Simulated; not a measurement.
A series of calculations on NbAs2

### Relaxation

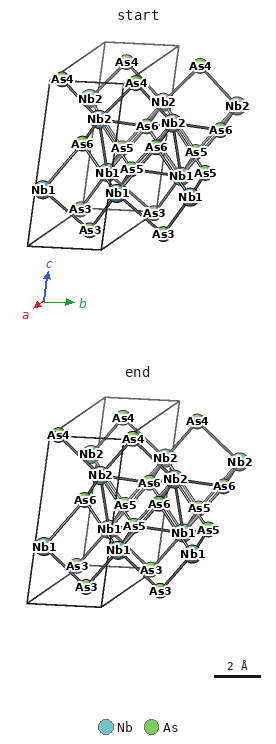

The structure of a crystal of NbAs₂ (set up in C2) (coarse preliminary run) before (top) and after (bottom) a relaxation, at one scale.

Style: ball-and-stick. Shown: the conventional cell (2 times the calculation's cell), repeated 1 × 2 × 1 with one cell outlined, slightly off an axis. Lengths and directions refer to the drawn axes.

The calculation used DFT PBE, scalar-relativistic, plane waves, PAW. Set-up: plane-wave cutoff 420 eV; k-point mesh 6 × 6 × 4; occupations gaussian; smearing width 0.1 eV; no spin polarisation; cell and atoms relaxed; force threshold 0.05 eV/Å; at most 80 steps.

What changed between the two?

The largest moves relative to the cell, 0.17 Å, are those of As3 and As4. As3 goes roughly along −b. Largest moves by element: As 0.17 Å, Nb 0.06 Å. The volume changes by +2.7 %, with a 9.357 → 9.442 Å (+0.9 %), b 3.382 → 3.406 Å (+0.7 %), c 7.792 → 7.872 Å (+1.0 %). Some distances before and after: Nb1–As3 2.537 → 2.680 Å, Nb1–As3 (another image) 2.823 → 2.680 Å, Nb1–As5 2.665 → 2.721 Å, Nb1–As6 2.701 → 2.748 Å. Bond angles that change, for instance: Nb1–As4–Nb2 110.3° → 115.5°, Nb1–As4–Nb2 120.0° → 115.5°. The space group (tolerance 0.01 Å) goes from C2 (No. 5) to C2/m (No. 12). The energy falls by 48.5 meV per atom in 4 accepted moves (6 points after the start). The largest force component goes from 1 to 0.016 eV/Å. Pressure: 4.79 GPa at the start and −0.02 GPa at the end. The line search rejected the trial step at point 2 of the run, counted from 0. The SCF was repeated once at an unchanged geometry on a basis and grid sized afresh for the cell, which shifted the energy by 0.1 meV per atom at most.

### Relaxation

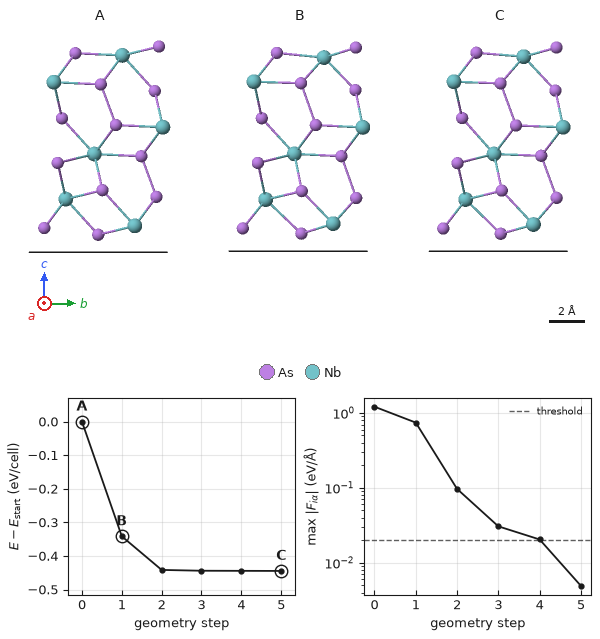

Frames of a relaxation of a slab of composition NbAs2 (cut from the C2/m phase), marked on the history of the run. Style: ball-and-stick. Shown: the cell of the calculation, outlined in the plane, without the vacuum (origin shifted), along the a axis.

Case: (1 0 0) slab, atoms relaxed. The slab is the (1 0 0) face of NbAs2.

All numbers below come from DFT PBE, scalar-relativistic, plane waves, PAW.

Input file:
```yaml
crystal:
  lattice:
    - [3.4107075984, 0.0, 0.0]
    - [0.0, 7.8681751794, 0.0]
    - [0.0, 0.0, 25.7696682091]
  atoms:
    - { symbol: As, position: [0.0183333333, 0.0429977629, 0.2910398356] }
    - { symbol: As, position: [0.5183333333, 0.6508483219, 0.3059110014] }
    - { symbol: Nb, position: [0.5183333333, 0.3091352231, 0.3107992718] }
    - { symbol: Nb, position: [0.0183333333, 0.8077574043, 0.370246944] }
    - { symbol: As, position: [0.0183333333, 0.4660443055, 0.3751352144] }
    - { symbol: As, position: [0.5183333333, 0.0738948644, 0.3900063802] }
    - { symbol: As, position: [0.5183333333, 0.7486286387, 0.4505167277] }
    - { symbol: As, position: [0.0183333333, 0.3564791976, 0.4653878935] }
    - { symbol: Nb, position: [0.0183333333, 0.0147660988, 0.4702761639] }
    - { symbol: Nb, position: [0.5183333333, 0.51338828, 0.5297238361] }
    - { symbol: As, position: [0.5183333333, 0.1716751812, 0.5346121065] }
    - { symbol: As, position: [0.0183333333, 0.7795257402, 0.5494832723] }
    - { symbol: As, position: [0.0183333333, 0.4542595145, 0.6099936198] }
    - { symbol: As, position: [0.5183333333, 0.0621100734, 0.6248647856] }
    - { symbol: Nb, position: [0.5183333333, 0.7203969746, 0.629753056] }
    - { symbol: Nb, position: [0.0183333333, 0.2190191558, 0.6892007282] }
    - { symbol: As, position: [0.0183333333, 0.877306057, 0.6940889986] }
    - { symbol: As, position: [0.5183333333, 0.4851566159, 0.7089601644] }
basis:
  ecutwfc: 420
kpoints:
  mp_grid: { grid: [10, 5, 1] }
hamiltonian:
  xc: pbe
scf:
  occupations: { method: gaussian, width: 0.1 }
output:
  forces: true
  eigenvalues: true
relax:
  adjacent_minimum: "off"
  f_tol: 0.02
  max_steps: 60
efield:
  axis: 3
  dipole_correction: true
  ramp_width: 0.04
```

Command:
```bash
dft run input.yaml --threads 2 --pin off --max-ram 5120MiB --backend cpu --events-out ev --progress --plain --runs-dir out
```

What happens along the run?

The energy falls by 0.445 eV per cell of the calculation in 5 geometry steps. The largest force component goes from 1.2 to 0.0049 eV/Å. The largest moves relative to the layer's centre, 0.16 Å, are those of As1 and As18. As1 goes at 69° to the normal (+c side). Largest moves by element: As 0.16 Å, Nb 0.11 Å. The lattice vectors keep their values. Near-neighbour distances that change, for instance: As1–Nb3 2.748 → 2.587 Å, As13–Nb16 2.755 → 2.657 Å, As11–As14 2.480 → 2.562 Å, As1–Nb4 2.755 → 2.803 Å. Bond angles that change, for instance: Nb3–As1–Nb3 76.7° → 82.5°, As18–Nb16–As18 76.7° → 82.5°, As14–Nb16–As18 149.4° → 154.8°. Cost: 14 min on 2 threads of Arm Neoverse V2, on a shared host, peak memory 2.3 GiB. Energy changes below include the shifts from bases selected anew. From step 0 to 1: As atoms move most (0.19 Å), energy −0.341 eV per cell of the calculation. From step 1 to 5: Nb atoms move most (0.06 Å), energy −0.103 eV per cell of the calculation.

### A change

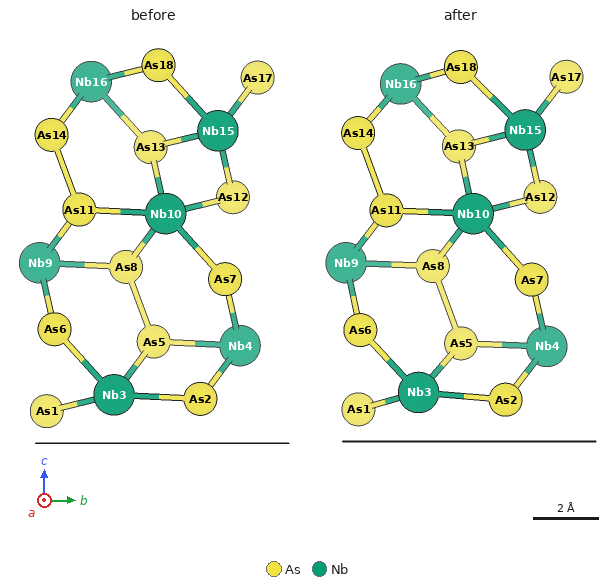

Left: a (1 0 0) slab of NbAs2 as cut from the relaxed bulk. Right: the same structure after one change, at the same scale. A ball-and-stick model of the cell of the calculation, outlined in the plane, without the vacuum, seen along the a axis.

Theory: DFT PBE, scalar-relativistic, plane waves, PAW. Set-up: plane-wave cutoff 420 eV; occupations gaussian; smearing width 0.1 eV; no spin polarisation. The k-mesh is chosen for each cell (10×5×9, 10×5×1).

The atoms of the slab are relaxed at the bulk's in-plane cell.

Q: And its effect?

A: The surface energy (mean of the two faces) falls from 1.55 to 1.41 J/m². The top spacing, between the As and NbAs planes, goes from 0.45 to 0.41 Å (−7.4 %), the bottom one (As to NbAs) from 0.45 to 0.41 Å (−7.4 %). The work function of the top face goes from 4.57 to 4.63 eV. The lattice vectors keep their values. The largest moves relative to the layer's centre, 0.16 Å, are those of As1 and As18. As1 goes at 69° to the normal (+c side). By element the largest moves are As 0.16 Å, Nb 0.11 Å. Some distances before and after: As–Nb 2.751 → 2.587 to 2.803 Å, As–As 2.480 → 2.562 Å, As–Nb 2.684 → 2.646 to 2.717 Å, As–Nb 2.721 → 2.731 to 2.738 Å.
